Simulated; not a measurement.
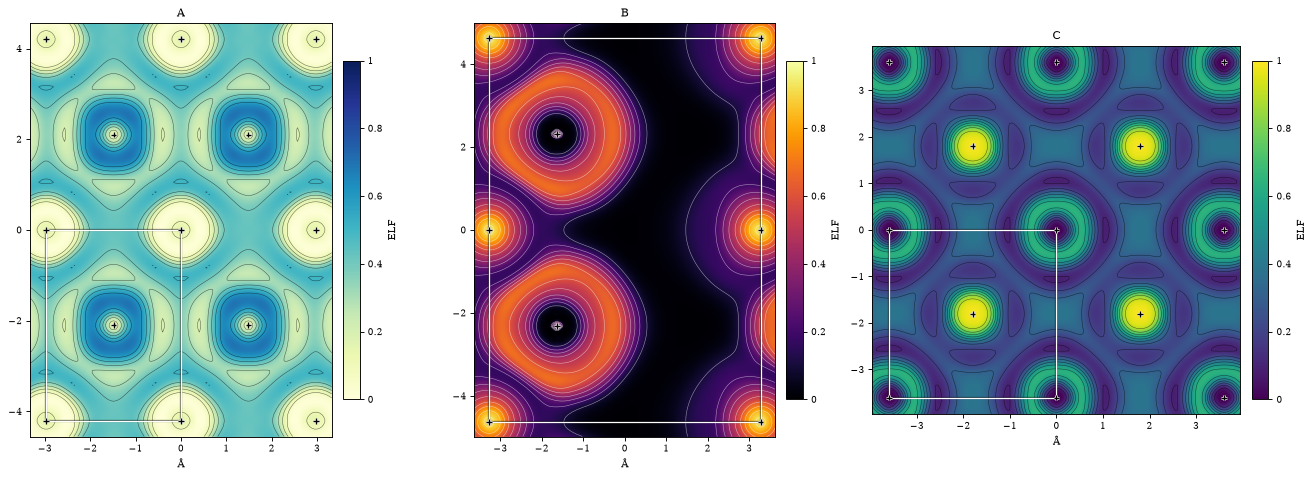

The electron localisation function of 3 systems, each on a plane through atoms (crosses mark nuclei in the plane).

All numbers below come from DFT PBE, scalar-relativistic, plane waves, PAW.

System 1: CdTe, the (101) plane of the conventional cell. Space group F-43m; changed on purpose from its base cell (volume × 0.97).

System 2: AlRu, the (101) plane of the conventional cell. Space group Pm-3m; changed on purpose from its base cell (volume × 0.97); computed pressure about 7 GPa in this cell; computed without spin polarisation.

```
CELL_PARAMETERS angstrom
2.97374 0.00000 0.00000
0.00000 2.97374 0.00000
0.00000 0.00000 2.97374
ATOMIC_POSITIONS crystal
Al 0.00000 0.00000 0.00000
Ru 0.50000 0.50000 0.50000
```

System 3: TiCo$_{3}$, the (100) plane of the conventional cell. Space group Pm-3m; spin-polarised.

```xyz
4
Lattice="3.6047 0.0000 0.0000 0.0000 3.6047 0.0000 0.0000 0.0000 3.6047" Properties=species:S:1:pos:R:3 pbc="T T T"
Ti    0.0000    0.0000    0.0000
Co    0.0000    1.8023    1.8023
Co    1.8023    0.0000    1.8023
Co    1.8023    1.8023    0.0000
```

Which map belongs to which system?

Panel A is system 2, AlRu: the plane holds Al and Ru. Al–Ru (2.58 Å): the ELF is about 0.40 at the midpoint. Panel B is system 1, CdTe: the plane holds Cd and Te. Cd–Te (2.84 Å): the ELF is about 0.50 at the midpoint. Panel C is system 3, TiCo$_{3}$: the plane holds Ti and Co. Ti–Co (2.55 Å): the ELF is about 0.25 at the midpoint (no shared electron pair shows on this line).

Wall-clock times: PBE single point (2 runs, 2 atoms), 1.6 to 12 s each; PBE cell relaxation (4 atoms), 87 s. They ran on one thread of Intel Xeon 6975P-C (Granite Rapids) or Intel Xeon Platinum 8175M (Skylake/Cascade Lake). Launch command: `dft run input.yaml --threads 1 --pin off --max-ram 2560MiB --backend cpu --events-out ev --progress --plain --runs-dir out`. Each time covers all that its run computed. The hosts were shared with other jobs. The program was a development build.
